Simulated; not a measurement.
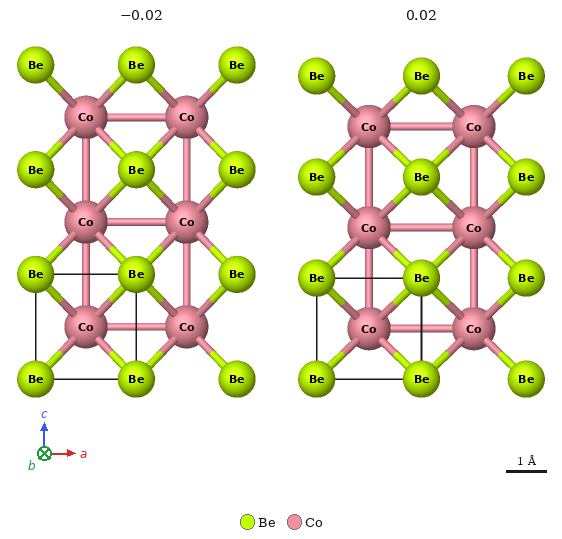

Solid BeCo (set up in Pm-3m), under biaxial strain in the a–b plane (c relaxed, atoms fixed by symmetry), with energies (extrapolated to zero smearing) counted from the relaxed crystal, which is the row at zero. The picture shows the first and the last member. A ball-and-stick model of the cell of the calculation, repeated 2 × 1 × 3 with one cell outlined, seen along the b axis.

Computed with an electronic-structure code: DFT PBE, scalar-relativistic, plane waves, PAW. Settings: plane-wave cutoff 420 eV; k-point mesh 16 × 16 × 16; occupations gaussian; smearing width 0.1 eV; collinear spin; force threshold 0.008 eV/Å.

```tsv
strain	energy (meV/atom)	a (Å)	c (Å)
−0.02	7.44	2.541	2.643
−0.01	1.82	2.567	2.617
0.0	0.00	2.593	2.593
0.01	?	?	?
0.02	6.91	2.645	2.550
```

### Estimate the missing row from the others, and compare with the calculation.

A parabola through three neighbouring rows (−0.01, 0.0, 0.02) gives, with Lagrange weights, (−0.3333)(1.82) + (1.0000)(0.00) + (0.3333)(6.91) = 1.70 meV/atom. The calculation gives 1.75 meV/atom (a = 2.619 Å, c = 2.571 Å). The estimate is 0.05 meV/atom too low. From the first member to the last: Co–Co 2.541 → 2.645 Å, Co–Co 2.643 → 2.550 Å, Be–Co 2.230 → 2.263 Å.

The whole series:

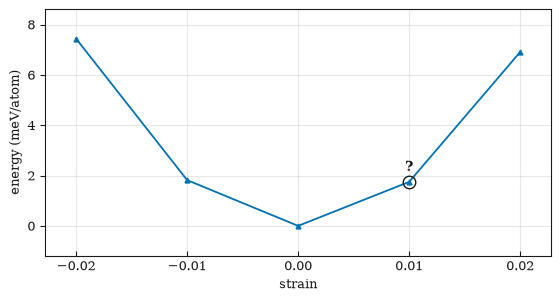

The cells carry a magnetic moment (0.4 to 0.4 μB per cell, summed over the sites, first to last member); only the order that this cell allows was tried.

Wall time of the runs with 2 atoms in the input, where recorded: PBE single point, 10 s; PBE cell relaxation (4 runs), 82 s to 2.5 min each. They ran on one thread (processor not recorded). Launch command of the longest: `dft run input.yaml --threads 1 --pin off --max-ram 1331MiB --backend cpu --events-out ev --progress --plain --runs-dir out`. Each time covers all that its run computed. The program was a development build.
